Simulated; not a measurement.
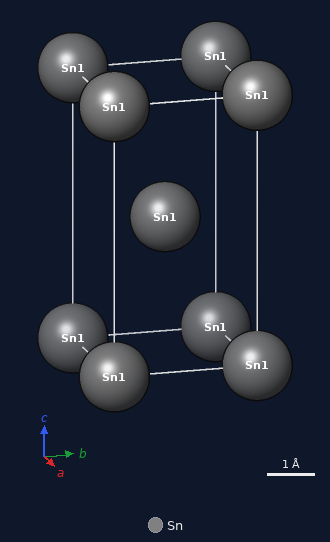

Figure 1. The input geometry (spheres-only view of the cell 2 times as large as that of the calculation, set on its symmetry axes, seen slightly off an axis; atoms are numbered from 1 in the order of the input).

# Run report: Sn, field-gradient calculation

The run: field-gradient calculation of Sn (1 atom in the cell). Method and program: DFT, PBEsol, PAW with the program's default frozen-core files, scalar-relativistic, no spin polarisation.

The structure derives from an entry of the Crystallography Open Database. It belongs to a series of runs on one base structure; here: zz strain of +3 %, PAW files. Figures and captions count atoms from 1; the log counts them from 0 in places.

## Output
```
Sn: output.efg is read without spin–orbit coupling, which moves field gradients at and beside such atoms by some per cent and up to a factor of two; PAW files take it under magnetization.noncollinear and magnetization.spin_orbit
Engine: dft, aarch64-unknown-linux-gnu
Pseudopotentials: kind: paw
Pseudopotential: Sn, paw, valence charge 14, recommended cutoff 420 eV (normal), Sn.paw
Functional definition: PBEsol
  exchange = pbesol_x
  correlation = pbesol_c
Crystal: 1 atoms, lattice volume = 30.397 Å³
Basis set: ecut = 420 eV, 623 PW (Γ), exchange–correlation on 54×54×54 points (8 copies of the dense FFT grid, shifted against one another)
Bands: 11, of which v1, the nominal top of the filled ones, is band 7 counted from 1 (6 counted from 0)
Symmetry: 16 space group operations
Space group: I4/mmm (ITA 139), of the structure as read, at distance tolerance 3.1e-5 Å
k-points: 480 of 5832
Non-local potential: Sn, projectors of the file, l = 0: 2, l = 1: 2, l = 2: 2, l = 3: 2
PAW form: soft (Blöchl's): semilocal exchange-correlation on the pseudo side does not see the compensation charge
PAW frozen core: Sn, regenerated for the run's functional, and the local potential with it (the file was generated under x = pbe(κ = 0.804, μ = 0.2195149727645171), c = pbe(β = 0.06672455060314922))
PAW one-centre angular grid: Sn, 590 points (default); XC on 64 Gauss nodes
Initial density: superposition of atomic densities (neutral atoms: chi_scale 0, normalization atom), corrected by the library's trained network
Initial wavefunctions: pseudopotential atomic-orbital guess
Functional: x = pbesol(κ = 0.804, μ = 0.12345679012345678), c = pbesol(β = 0.046)
SCF iter   1: F=—  HF=-5949.647318 eV  |F-HF|=—  |Δ(HF+E_count)|=         —  Δρ=2.55e-3  dr2=1.19e-3  ethr=1.77e-3  ⟨swp⟩=5.8  Hψ=32071  notcnv=0
preconditioner: auto → Kerker (q_TF=auto, 2.398 Å⁻¹)  [metal: Δε(μ)=0.018 eV  Ē_g=22.601 eV  σ=0.030 eV  W_gap=0.15  n_scr=10 (ndim 8)  ℏωp=25.2 eV  f_vac=0.000  D(μ)=0.60/eV (n_scr^D=0)]
SCF iter   2: F=—  HF=-5949.645976 eV  |F-HF|=—  |Δ(HF+E_count)|=   1.34e-3  Δρ=1.25e-3  dr2=3.25e-4  ethr=8.53e-6  ⟨swp⟩=2.1  Hψ=11490  notcnv=0  defer=42
SCF iter   3: F=—  HF=-5949.645875 eV  |F-HF|=—  |Δ(HF+E_count)|=   1.02e-4  Δρ=1.86e-4  dr2=7.62e-6  ethr=2.32e-6  ⟨swp⟩=2.0  Hψ=8555  notcnv=0  defer=42
SCF iter   4: F=—  HF=-5949.645875 eV  |F-HF|=—  |Δ(HF+E_count)|=   4.30e-7  Δρ=1.80e-4  dr2=8.58e-6  ethr=5.45e-8  ⟨swp⟩=2.0  Hψ=8584  notcnv=0  defer=42
SCF iter   5: F=—  HF=-5949.645870 eV  |F-HF|=—  |Δ(HF+E_count)|=   5.24e-6  Δρ=6.99e-5  dr2=1.55e-6  ethr=5.45e-8  ⟨swp⟩=2.3  Hψ=8342  notcnv=0  defer=42
SCF iter   6: F=-5949.645869 eV  HF=-5949.645869 eV  |F-HF|=1.02e-7  |Δ(HF+E_count)|=   1.07e-6  Δρ=1.58e-5  dr2=8.12e-8  ethr=7.14e-10  ⟨swp⟩=8.0  Hψ=37491  notcnv=0
SCF 1 converged in 6 iterations: F = -5949.645869 eV  dr2 = 8.12e-8
  greatest PAW one-centre occupation: 0.992 electrons in one spin orbital (limit 2), on the Sn atom at site 0 (counted from 0), in its partial waves of l = 2
```

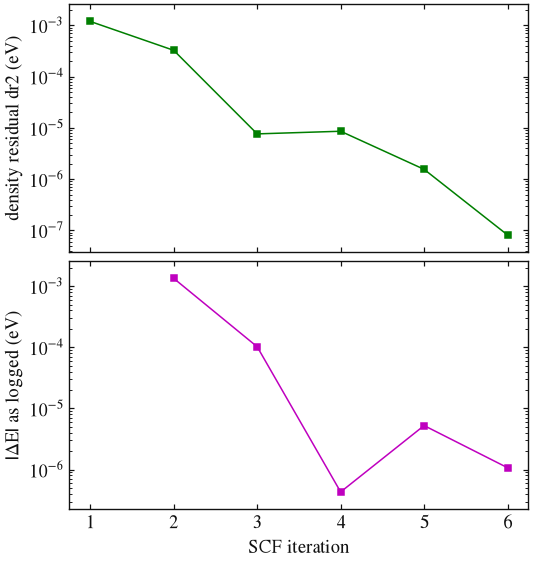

Figure 2. Convergence of the self-consistent field: density residual dr2 and size of the energy change against the SCF iteration. The residual falls almost steadily, with no more than small rises.

```
SCF converged after 6 iterations
Free energy (F): -5949.645869 eV
Harris-Foulkes:  -5949.645869 eV  (|F-HF|=1.02e-7)
Internal energy: -5949.644069 eV  (E = F + TS)
E sigma→0 (E₀):  -5949.644969 eV
Entropy (-TS):   -0.001800 eV (-1.800 meV/atom)
Fermi energy:    9.144518 eV
--- Per-component energies (eV) ---
  E_band       = -103.445394
  E_kinetic    = 185.228454
  E_local      = -913.546213  (includes V_loc(G=0)·N_el)
  E_nonlocal   = -30.978862
  E_hartree    = 552.069624
  E_xc         = -378.976455
  E_vxc        = -96.371794  (∫ρ·V_xc dr)
  E_paw        = -4063.373164  (= ΣΔE_a)
  E_vpaw       = -351.929256  (= ΣTr[D̂ρ^β])
  E_aug_tail   = -0.000000  (compensation charges beyond the density's cutoff)
  E_ewald      = -1300.352292
  E_core_change = 0.284840  (= ΣΔE_core)
  E_smearing   = -0.001800  (= −TS)
  E_closure    = -0.000000  (closes the sum)
  Σ components = -5949.645869   (vs F -5949.645869, Δ=0.00e0)
--- Forces (eV/Å), atoms counted from 1 ---
  atom   1  Sn     0.00000000     0.00000000     0.00000000
  max |Σ_I F_I| component: 6.31e-30 eV/Å
--- Stress (GPa, compression-positive) ---
       -3.910723      -0.000000      -0.000000
       -0.000000      -3.910723       0.000000
        0.000000       0.000000      -6.542099
  P = ⅓ Tr σ = -4.7878 GPa (-47.878 kbar)
--- PAW observables at the nuclei: V_zz in 10²¹ V/m², potentials from the cell's mean, atoms counted from 1 ---
  atom   1  Sn V_zz =    +9.648449   η = 0.0000   by run symmetry: allowed
            electrostatic potential = -8172.428157 V   contact ρ = 1234651.370426 e/Å³
--- Band table (eV; the first three rows and the last of 480) ---
  k-point 0: bands = ["-12.4136", "-12.3353", "-12.2375", "-12.2375", "-12.1527", "-1.2726", "14.3025", "16.2425", "16.2425", "18.8490", "20.0220"]
  k-point 1: bands = ["-12.4034", "-12.3310", "-12.2403", "-12.2379", "-12.1569", "-1.1789", "14.2650", "15.6354", "15.8309", "18.9150", "19.5185"]
  k-point 2: bands = ["-12.3740", "-12.3187", "-12.2484", "-12.2388", "-12.1691", "-0.8977", "14.1117", "14.4610", "14.9107", "18.3712", "18.9981"]
  k-point 479: bands = ["-12.4326", "-12.3403", "-12.1875", "-12.1875", "-12.1432", "1.6902", "5.0023", "13.5806", "13.5806", "16.8797", "17.1885"]
```

## File rho_z.tsv
```
# z_ang	rho[e/angstrom^3]
# format = dft-planar-average/11
# lattice	-1.590750000	1.590750000	3.003119500
# lattice	1.590750000	-1.590750000	3.003119500
# lattice	1.590750000	1.590750000	-3.003119500
# sites	1
# site	50	0.000000000	0.000000000	0.000000000
0.000000	9.761484e-1
0.138974	9.502888e-1
0.277948	8.778283e-1
0.416921	7.723573e-1
0.555895	6.515135e-1
0.694869	5.319580e-1
0.833843	4.257616e-1
0.972817	3.391423e-1
1.111790	2.732387e-1
1.250764	2.259150e-1
1.389738	1.936213e-1
1.528712	1.727594e-1
1.667685	1.604373e-1
1.806659	1.547408e-1
1.945633	1.547408e-1
2.084607	1.604373e-1
2.223581	1.727594e-1
2.362554	1.936213e-1
2.501528	2.259150e-1
2.640502	2.732387e-1
2.779476	3.391423e-1
2.918450	4.257616e-1
3.057423	5.319580e-1
3.196397	6.515135e-1
3.335371	7.723573e-1
3.474345	8.778283e-1
3.613319	9.502888e-1
```

## File v_z.tsv
```
# z_ang	v_es[eV]	v_tot[eV]
# format = dft-planar-average/11
# xc	pbesol
# density_cutoff_ev	1680
# datasets	Sn=:simpson_from_first_knot:soft:shift=-491537
# lattice	-1.590750000	1.590750000	3.003119500
# lattice	1.590750000	-1.590750000	3.003119500
# lattice	1.590750000	1.590750000	-3.003119500
# sites	1
# site	50	0.000000000	0.000000000	0.000000000
0.000000	8.350595e0	-3.521766e0
0.138974	8.255089e0	-3.558218e0
0.277948	7.987822e0	-3.654071e0
0.416921	7.603236e0	-3.770434e0
0.555895	7.180517e0	-3.850854e0
0.694869	6.809383e0	-3.833987e0
0.833843	6.573311e0	-3.667261e0
0.972817	6.533857e0	-3.317921e0
1.111790	6.716502e0	-2.785188e0
1.250764	7.101482e0	-2.109193e0
1.389738	7.621141e0	-1.369749e0
1.528712	8.169693e0	-6.717206e-1
1.667685	8.627162e0	-1.240434e-1
1.806659	8.890260e0	1.813662e-1
1.945633	8.890260e0	1.813662e-1
2.084607	8.627162e0	-1.240434e-1
2.223581	8.169693e0	-6.717206e-1
2.362554	7.621141e0	-1.369749e0
2.501528	7.101482e0	-2.109193e0
2.640502	6.716502e0	-2.785188e0
2.779476	6.533857e0	-3.317921e0
2.918450	6.573311e0	-3.667261e0
3.057423	6.809383e0	-3.833987e0
3.196397	7.180517e0	-3.850854e0
3.335371	7.603236e0	-3.770434e0
3.474345	7.987822e0	-3.654071e0
3.613319	8.255089e0	-3.558218e0
```

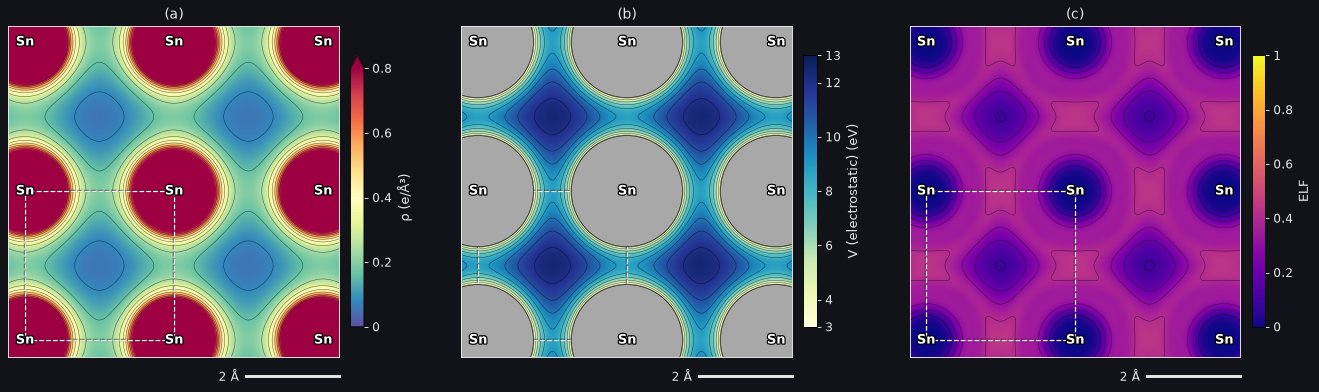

Figure 3. (a) valence pseudo-density; (b) electrostatic potential (local pseudopotential plus Hartree) felt by an electron; (c) electron localisation function on the (001) plane of the conventional cell. Grey discs, where drawn, cover atomic cores. The section cuts through Sn sites. Sn–Sn (3.18 Å): the density is about 0.19 e/Å³ at the midpoint; the ELF is about 0.45 at the midpoint (nearly free electrons, as in a simple metal). Away from the nuclei the density in this plane falls to 0.06 e/Å³ at its lowest. Outside the cores the potential energy rises away from the atoms and is highest about 2.2 Å from the nearest atoms; outside the discs it spans about 9 eV, and its zero is arbitrary. The plotted fields are those of the smooth pseudo-waves, so they aren't physical inside the PAW spheres.

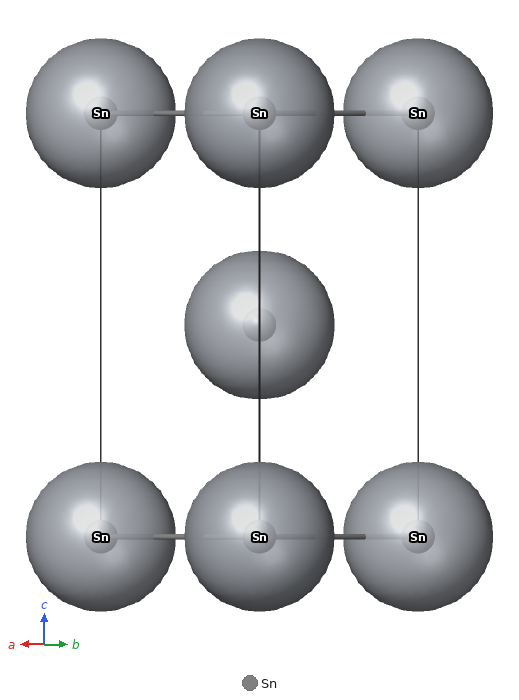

Figure 4. Isosurface of the valence charge density (pseudo) at 0.4 e/Å³ (grey), seen along [110]. Sticks mark near contacts. The outline is the cell set on symmetry axes. At this value the density breaks into separate islands; it holds about 75 % of the electrons treated as valence (semicore included). It is pinched off along the Sn–Sn (3.18 Å) contacts. On the grid the lowest density along these lines, outside the cores, is 0.19 e/Å³ (Sn–Sn, 3.18 Å).

The run was set up as follows.

## Input file
```yaml
crystal:
  lattice:
    - [-1.59075, 1.59075, 3.0031195]
    - [1.59075, -1.59075, 3.0031195]
    - [1.59075, 1.59075, -3.0031195]
  atoms:
    - { symbol: Sn, position: [0.0, 0.0, 0.0] }
kpoints:
  mp_grid: { grid: [18, 18, 18] }
scf:
  occupations: { method: fermi_dirac, width: 0.03 }
hamiltonian:
  xc: pbesol
  pseudopotentials: { kind: paw }
output:
  forces: true
  stress: true
  eigenvalues: true
  efg: { contact_densities: true }
  write_density: true
  write_potential: true
  elf: true
  volumetric_format: npy
```

Command:
```bash
dft run input.yaml --threads 1 --pin off --max-ram 3072MiB --backend cpu --events-out ev --progress --plain --runs-dir out
```

## Key numbers

- outcome: converged
- space group (tolerance 0.01 Å): I4/mmm (139)
- electrons treated: 14
- free energy: −5949.6459 eV
- Fermi energy: 9.145 eV
- pressure: −4.79 GPa
- field gradient V_zz (10²¹ V/m²): Sn 9.65
- largest force (length of the vector): under 0.001 eV/Å
- hardware: 1 thread of Arm Neoverse V1, 24 GiB of memory available, shared host
- wall time: 14 s
- peak memory: 0.46 GiB

## Remarks

Warnings of the run: the field gradients leave out spin–orbit coupling.
